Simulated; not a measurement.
**NiSi: single-point calculation**

The run: single-point calculation of NiSi (Pnma, 8 atoms in the cell). Method and program: DFT PBEsol, scalar-relativistic, plane waves, PAW, no spin polarisation.

The structure derives from an entry of the Crystallography Open Database. It belongs to a series of runs on one base structure; here: strain +0.0175 x Voigt [0, 1, 0, 0, 0, 0], atoms carried along. Figures and captions count atoms from 1; the log counts them from 0 in places.

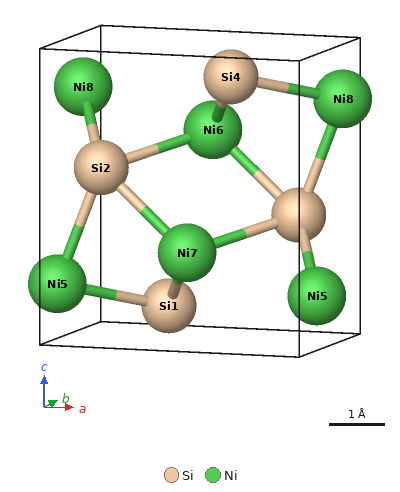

**Figure 1.** The structure (ball-and-stick view of the cell of the calculation, seen slightly off an axis; atoms are numbered from 1 in the order of the input). An atom can appear more than once, as a periodic image. Near neighbours in the periodic cell (some may lie outside the picture): Si has 6 Ni at 2.26 to 2.40 Å; Ni has 6 Si at 2.26 to 2.40 Å.

Input file:
```yaml
crystal:
  lattice:
    - [5.0878282843, 0.0, 0.0]
    - [0.0, 3.4165324921, 0.0]
    - [0.0, 0.0, 5.5278301702]
  atoms:
    - { symbol: Si, position: [0.3214276657, 0.75, 0.0865554855] }
    - { symbol: Si, position: [0.1785723343, 0.25, 0.5865554855] }
    - { symbol: Si, position: [0.8214276657, 0.75, 0.4134445145] }
    - { symbol: Si, position: [0.6785723343, 0.25, 0.9134445145] }
    - { symbol: Ni, position: [0.009300731, 0.25, 0.1873863638] }
    - { symbol: Ni, position: [0.490699269, 0.75, 0.6873863638] }
    - { symbol: Ni, position: [0.509300731, 0.25, 0.3126136362] }
    - { symbol: Ni, position: [0.990699269, 0.75, 0.8126136362] }
basis:
  ecutwfc: 420
kpoints:
  mp_grid: { grid: [8, 12, 8] }
hamiltonian:
  xc: pbesol
scf:
  occupations: { method: gaussian, width: 0.15 }
output:
  forces: true
  stress: true
  eigenvalues: true
  write_density: true
  write_potential: true
  elf: true
  volumetric_format: npy
```

Run as:
```bash
dft run input.yaml --threads 2 --pin off --max-ram 5120MiB --backend cpu --events-out ev --progress --plain --runs-dir out
```

The program's output:
```
Engine: dft, x86_64-unknown-linux-gnu
Pseudopotentials: kind: paw
Pseudopotential: Si, paw, valence charge 4, recommended cutoff 420 eV (normal), Si.paw
Pseudopotential: Ni, paw, valence charge 18, recommended cutoff 420 eV (normal), Ni.paw
Functional definition: PBEsol
  exchange = pbesol_x
  correlation = pbesol_c
Crystal: 8 atoms, lattice volume = 96.089 Å³
Basis set: ecut = 420 eV, 1869 PW (Γ), exchange–correlation on 72×48×80 points (8 copies of the dense FFT grid, shifted against one another)
Bands: 53, of which v1, the nominal top of the filled ones, is band 44 counted from 1 (43 counted from 0)
Symmetry: 8 space group operations
Space group: Pnma (ITA 62), of the structure as read, at distance tolerance 4.6e-5 Å
k-points: 175 of 768
Non-local potential: Si, projectors of the file, l = 0: 2, l = 1: 2, l = 2: 2
Non-local potential: Ni, projectors of the file, l = 0: 3, l = 1: 2, l = 2: 3, l = 3: 1
PAW form: soft (Blöchl's): semilocal exchange-correlation on the pseudo side does not see the compensation charge
PAW frozen core: Si, regenerated for the run's functional, and the local potential with it (the file was generated under x = pbe(κ = 0.804, μ = 0.2195149727645171), c = pbe(β = 0.06672455060314922))
PAW frozen core: Ni, regenerated for the run's functional, and the local potential with it (the file was generated under x = pbe(κ = 0.804, μ = 0.2195149727645171), c = pbe(β = 0.06672455060314922))
PAW one-centre angular grid: Si, 110 points (default); XC on 64 Gauss nodes
PAW one-centre angular grid: Ni, 590 points (default); XC on 64 Gauss nodes
Initial density: superposition of atomic densities (neutral atoms: chi_scale 0, normalization atom), corrected by the library's trained network
Initial wavefunctions: pseudopotential atomic-orbital guess
Functional: x = pbesol(κ = 0.804, μ = 0.12345679012345678), c = pbesol(β = 0.046)
SCF iter   1: F=—  HF=-25710.602719 eV  |F-HF|=—  |Δ(HF+E_count)|=         —  Δρ=1.64e-2  dr2=1.35e-1  ethr=1.77e-3  ⟨swp⟩=7.1  Hψ=35882  notcnv=0
preconditioner: auto → Kerker (q_TF=auto, 2.689 Å⁻¹)  [metal: Δε(μ)=0.022 eV  Ē_g=7.083 eV  σ=0.150 eV  W_gap=0.08  n_scr=34 (ndim 8)  ℏωp=28.3 eV  f_vac=0.000  D(μ)=1.84/eV (n_scr^D=10)]
SCF iter   2: F=—  HF=-25710.581922 eV  |F-HF|=—  |Δ(HF+E_count)|=   2.08e-2  Δρ=3.85e-3  dr2=7.24e-3  ethr=1.54e-4  ⟨swp⟩=2.8  Hψ=18415  notcnv=0  defer=234
SCF iter   3: F=—  HF=-25710.580843 eV  |F-HF|=—  |Δ(HF+E_count)|=   1.08e-3  Δρ=1.10e-3  dr2=6.79e-4  ethr=8.22e-6  ⟨swp⟩=1.3  Hψ=9705  notcnv=0  defer=234
SCF iter   4: F=—  HF=-25710.580648 eV  |F-HF|=—  |Δ(HF+E_count)|=   1.94e-4  Δρ=2.27e-4  dr2=4.58e-5  ethr=7.72e-7  ⟨swp⟩=2.1  Hψ=12980  notcnv=0  defer=234
SCF iter   5: F=—  HF=-25710.580665 eV  |F-HF|=—  |Δ(HF+E_count)|=   1.62e-5  Δρ=5.20e-5  dr2=2.92e-6  ethr=5.21e-8  ⟨swp⟩=2.2  Hψ=13813  notcnv=0  defer=234
SCF iter   6: F=—  HF=-25710.580664 eV  |F-HF|=—  |Δ(HF+E_count)|=   5.99e-7  Δρ=1.97e-5  dr2=2.52e-7  ethr=3.32e-9  ⟨swp⟩=2.1  Hψ=14061  notcnv=0  defer=234
SCF iter   7: F=-25710.580664 eV  HF=-25710.580664 eV  |F-HF|=5.28e-9  |Δ(HF+E_count)|=   4.05e-9  Δρ=4.16e-6  dr2=1.50e-8  ethr=1.14e-10  ⟨swp⟩=12.7  Hψ=63121  notcnv=0
SCF 1 converged in 7 iterations: F = -25710.580664 eV  dr2 = 1.50e-8
  greatest PAW one-centre occupation: 1.001 electrons in one spin orbital (limit 2), on the Ni atom at site 7 (counted from 0), in its partial waves of l = 1
```

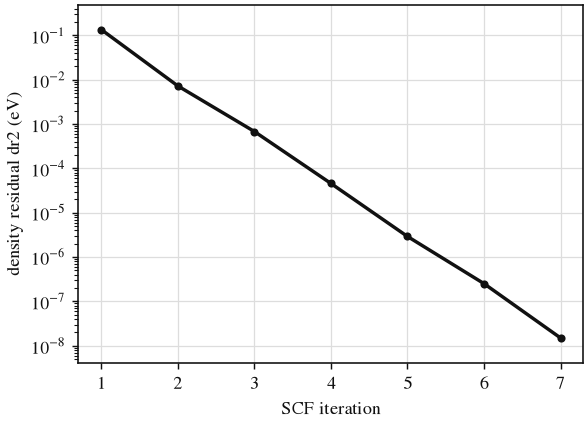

**Figure 2.** Convergence of the self-consistent field: density residual dr2 against the SCF iteration. The residual falls at every step.

```
SCF converged after 7 iterations
Free energy (F): -25710.580664 eV
Harris-Foulkes:  -25710.580664 eV  (|F-HF|=5.28e-9)
Internal energy: -25710.560346 eV  (E = F + TS)
E sigma→0 (E₀):  -25710.570505 eV
Entropy (-TS):   -0.020318 eV (-2.540 meV/atom)
Fermi energy:    14.747538 eV
--- Per-component energies (eV) ---
  E_band       = -1297.205229
  E_kinetic    = 1312.993560
  E_local      = -17818.207828  (includes V_loc(G=0)·N_el)
  E_nonlocal   = 2639.827611
  E_hartree    = 7653.945622
  E_xc         = -567.107213
  E_vxc        = -638.521756  (∫ρ·V_xc dr)
  E_paw        = -8373.251538  (= ΣΔE_a)
  E_vpaw       = -2101.198247  (= ΣTr[D̂ρ^β])
  E_aug_tail   = 0.002000  (compensation charges beyond the density's cutoff)
  E_ewald      = -10559.677959
  E_core_change = 0.915398  (= ΣΔE_core)
  E_smearing   = -0.020318  (= −TS)
  E_closure    = -0.000000  (closes the sum)
  Σ components = -25710.580664   (vs F -25710.580664, Δ=0.00e0)
--- Forces (eV/Å), atoms counted from 1 ---
  atom   1  Si     0.00165729    -0.00000000     0.12025144
  atom   2  Si    -0.00165729     0.00000000     0.12025144
  atom   3  Si     0.00165729    -0.00000000    -0.12025144
  atom   4  Si    -0.00165729    -0.00000000    -0.12025144
  atom   5  Ni     0.00642894     0.00000000     0.05884139
  atom   6  Ni    -0.00642894     0.00000000     0.05884139
  atom   7  Ni     0.00642894     0.00000000    -0.05884139
  atom   8  Ni    -0.00642894     0.00000000    -0.05884139
  max |Σ_I F_I| component: 2.08e-17 eV/Å
--- Stress (GPa, compression-positive) ---
       -2.412619       0.000000       0.000000
        0.000000      -4.804616       0.000000
        0.000000       0.000000      -2.410158
  P = ⅓ Tr σ = -3.2091 GPa (-32.091 kbar)
--- Band table (eV; the first three rows and the last of 175) ---
  k-point 0: bands = ["-88.8841", "-88.8801", "-88.8788", "-88.8749", "-49.5019", "-49.4927", "-49.4816", "-49.4669", "-49.4216", "-49.4192", "-49.4157", "-49.4155", "-49.4037", "-49.3978", "-49.3695", "-49.3675", "1.6640", "5.1978", "6.3415", "7.0088", "8.1773", "8.6816", "10.3030", "10.6111", "10.6723", "10.8219", "10.9048", "10.9406", "11.1206", "11.3225", "11.6181", "11.6540", "11.9366", "12.1010", "12.3074", "12.4479", "12.5254", "12.5471", "12.6262", "12.7875", "13.0349", "13.2330", "13.6411", "13.9006", "15.4739", "16.1515", "17.9301", "18.3662", "18.5189", "19.0923", "19.6485", "20.7031", "20.7340"]
  k-point 1: bands = ["-88.8840", "-88.8806", "-88.8784", "-88.8750", "-49.5016", "-49.4933", "-49.4808", "-49.4673", "-49.4214", "-49.4190", "-49.4160", "-49.4156", "-49.4034", "-49.3980", "-49.3694", "-49.3675", "1.7377", "4.8064", "6.6176", "7.0422", "8.1389", "8.9099", "10.1486", "10.6361", "10.6902", "10.7173", "10.7176", "11.0878", "11.0894", "11.3546", "11.6170", "11.6189", "12.0416", "12.1163", "12.2988", "12.3700", "12.3979", "12.5289", "12.5809", "12.7848", "13.1639", "13.5490", "13.5722", "13.8743", "15.6179", "16.3526", "17.5630", "18.5627", "18.6254", "18.9867", "19.1453", "20.7040", "20.8469"]
  k-point 2: bands = ["-88.8838", "-88.8813", "-88.8776", "-88.8752", "-49.5009", "-49.4948", "-49.4787", "-49.4687", "-49.4209", "-49.4186", "-49.4168", "-49.4160", "-49.4026", "-49.3985", "-49.3692", "-49.3678", "1.9574", "4.1125", "7.0409", "7.1380", "8.0464", "9.4437", "9.6063", "10.5219", "10.6829", "10.7050", "10.7393", "11.0864", "11.2706", "11.4454", "11.5322", "11.6761", "11.9931", "12.0139", "12.2107", "12.2606", "12.2948", "12.5362", "12.7201", "12.7591", "13.3621", "13.3761", "13.9073", "14.1078", "15.8427", "16.8515", "16.9077", "18.3358", "18.7039", "18.7731", "19.0784", "20.6930", "21.1701"]
  k-point 174: bands = ["-88.8794", "-88.8794", "-88.8794", "-88.8794", "-49.4868", "-49.4868", "-49.4868", "-49.4868", "-49.4114", "-49.4114", "-49.4114", "-49.4114", "-49.3923", "-49.3923", "-49.3923", "-49.3923", "6.0476", "6.0476", "6.0476", "6.0476", "8.1286", "8.1286", "8.1286", "8.1286", "11.0000", "11.0000", "11.0000", "11.0000", "11.4755", "11.4755", "11.4755", "11.4755", "12.1285", "12.1285", "12.1285", "12.1285", "12.5255", "12.5255", "12.5255", "12.5255", "12.8462", "12.8462", "12.8462", "12.8462", "17.3796", "17.3796", "17.3796", "17.3796", "18.3621", "18.3621", "18.3621", "18.3621", "20.8176"]
```

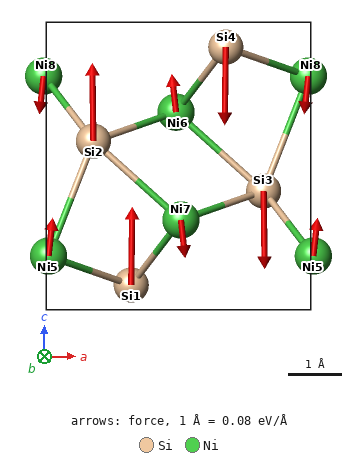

**Figure 3.** Forces on the atoms as red arrows (ball-and-stick view of the cell of the calculation, along the b axis; atoms are numbered from 1 in the order of the input). The largest act on all 4 Si atoms (0.12 eV/Å); all 4 Ni atoms (0.06 eV/Å). The geometry is not a stationary point of this energy.

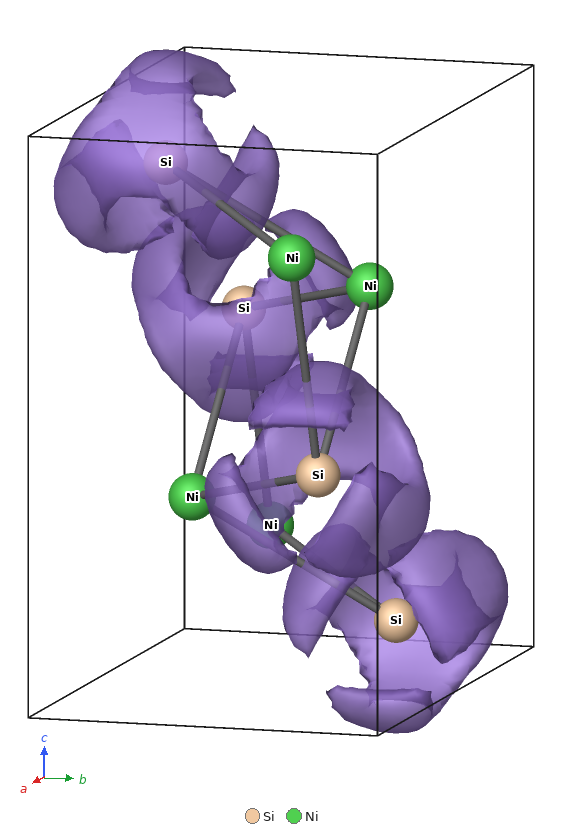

**Figure 4.** Isosurface of the electron localisation function at 0.65 (purple), seen slightly off an axis. Only the valence region is drawn (cores and ρ < 0.01 e/Å³ removed). Sticks mark near contacts. The outline is the cell set on symmetry axes. Values along some short contacts: Si–Ni (2.26 Å): the ELF is about 0.50 at the midpoint. Si–Ni (2.32 Å): the ELF is about 0.50 at the midpoint. The fields are those of the smooth PAW valence density.

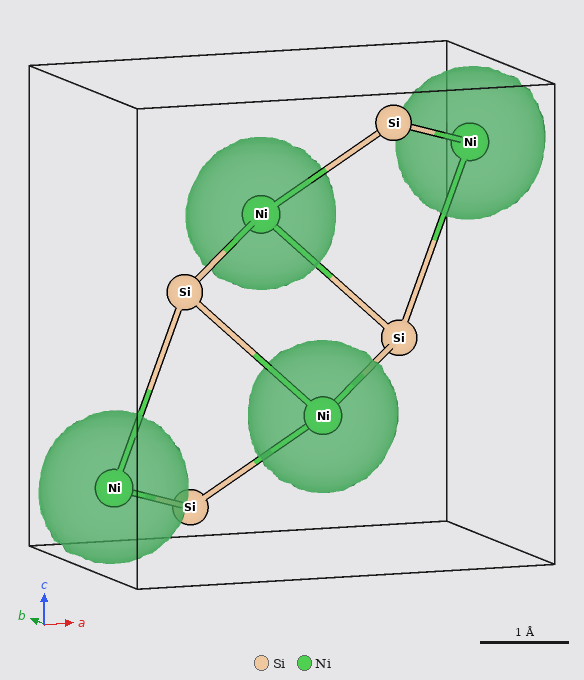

**Figure 5.** Isosurface of the valence pseudo-density at 0.8 e/Å³ (green), seen slightly off an axis. Sticks mark near contacts. The outline is the cell set on symmetry axes. At this value the density breaks into separate islands; it holds about 70 % of the electrons treated as valence (semicore included). It is pinched off along the Si–Ni (2.26 Å), Si–Ni (2.32 Å) and Si–Ni (2.37 Å) contacts. On the grid the lowest density along these lines, outside the cores, is 0.48 e/Å³ (Si–Ni, 2.26 Å), 0.46 e/Å³ (Si–Ni, 2.32 Å) and 0.44 e/Å³ (Si–Ni, 2.37 Å).

Summary:

| quantity | value |
| --- | --- |
| outcome | converged |
| space group (tolerance 0.01 Å) | Pnma (62) |
| electrons treated | 88 |
| free energy | −25710.5807 eV |
| Fermi energy | 14.748 eV |
| gap on the k-point mesh | none (metallic) |
| pressure | −3.21 GPa |
| largest force (length of the vector) | 0.120 eV/Å |
| hardware | 2 threads of Intel Xeon @ 2.50GHz (Skylake/Cascade Lake), 192 GiB of memory available, shared host |
| wall time | 39 s (CPU time 76 s) |
| peak memory | 0.87 GiB |

Remarks:

The run has no spin polarisation, so a magnetic state may lie lower.
